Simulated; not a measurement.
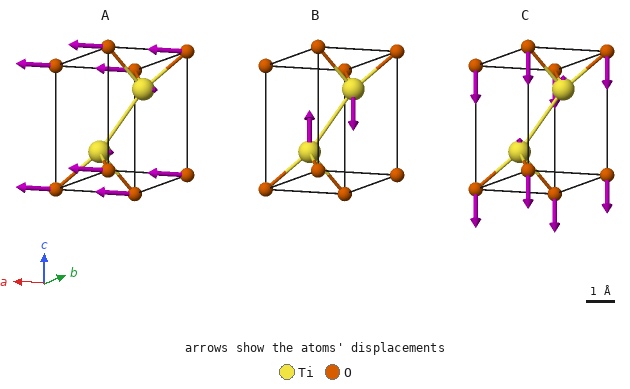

Three optical modes of a crystal of Ti₂O at 0.98 times its rest volume at the zone centre, in no order (one member of each degenerate set). The purple arrows are the displacements of the atoms (eigenvector over the root of the mass), of arbitrary overall length and sign. The picture is a ball-and-stick view of the cell of the calculation, seen from a free direction.

Method: DFT PBE, scalar-relativistic, plane waves, PAW. Set-up: plane-wave cutoff 420 eV; k-point mesh 18 × 18 × 10; occupations fermi dirac; smearing width 0.15 eV; no spin polarisation.

The frequencies depend somewhat on the k-mesh and the smearing.

Question: Order them from the lowest to the highest frequency (imaginary ones first).

Answer: B (304 cm⁻¹), A (419 cm⁻¹), C (491 cm⁻¹). B, A₁g: The O atoms stay at rest; all motion is along c; atoms of one kind move against one another, with no net shift of their sublattice. A, E_u: The O sublattice moves against the Ti sublattice, along a; the kinetic energy is shared as O 86 %, Ti 14 %. C, A₂u: The O sublattice moves against the Ti sublattice, along c; the kinetic energy is shared as O 86 %, Ti 14 %. The crystal is metallic in this run.

Cost: the PBE phonon run behind this took 9.5 min (wall time) on one thread of Intel Xeon at 2.5 GHz (Skylake/Cascade Lake), with a peak memory of 2.1 GiB. The command was `dft run input.yaml --threads 1 --pin off --max-ram 3072MiB --backend cpu --events-out ev --progress --plain --runs-dir out`. The host was shared, so the time is rough. The program was a development build.
